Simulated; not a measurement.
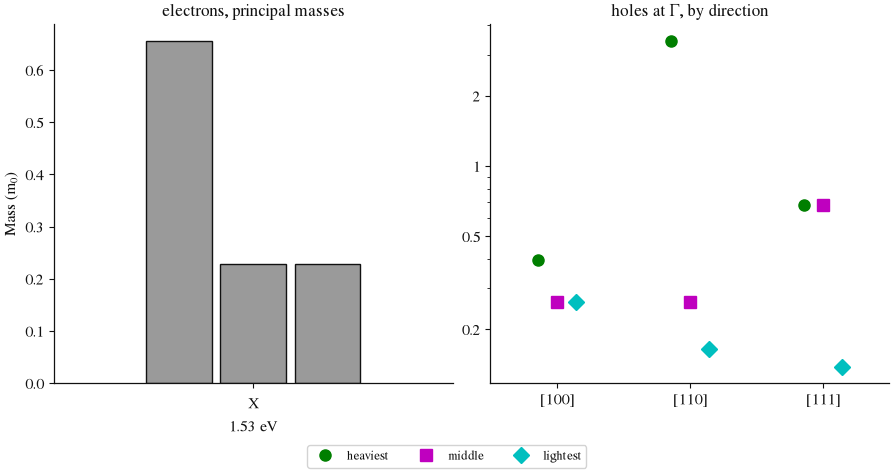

Effective masses at the band extrema of antifluorite-type Be₂C, space group Fm-3m, 3 atoms in the primitive cell, in a cell relaxed beforehand (cubic a = 4.321 Å), in units of the free-electron mass, from finite differences of the levels. Left, the three principal masses of each conduction valley, with its energy above the valence top; right, the masses of the bands that meet at the valence top.

Computed with an electronic-structure code: r2SCAN, all-electron LAPW, no spin polarisation, no spin-orbit coupling, 8×8×8 k mesh.

> What are the masses of the lowest valley?

It lies at X, 1.53 eV above the valence top, with one mass of 0.655 and two of 0.228. Its 3 equivalent valleys give a density-of-states mass N^(2/3) (m1 m2 m3)^(1/3) = 0.673, and averaged over them a conductivity mass 3/(1/m1 + 1/m2 + 1/m3) = 0.291.

> How do the hole masses depend on direction?

Along [100] 0.397, 0.261 and 0.261; along [110] 3.44, 0.261 and 0.165; along [111] 0.679, 0.679 and 0.138.

LDA, GGA and most meta-GGA functionals understate gaps. Without spin-orbit coupling the bands that meet at the top aren't the heavy and light holes of experiment. An understated gap makes light masses too light.

Cost: the run behind this (3 atoms in its input, 2 SCF iterations) took 1.5 s (wall time) on one thread of AMD EPYC 9R45 (Zen 5), with a peak memory of 0.3 GiB. Command: `dft run input.yaml --threads 1 --pin off --max-ram 3072MiB --backend cpu --events-out ev --progress --plain --runs-dir out`. The host was shared with other jobs. The program was a development build.
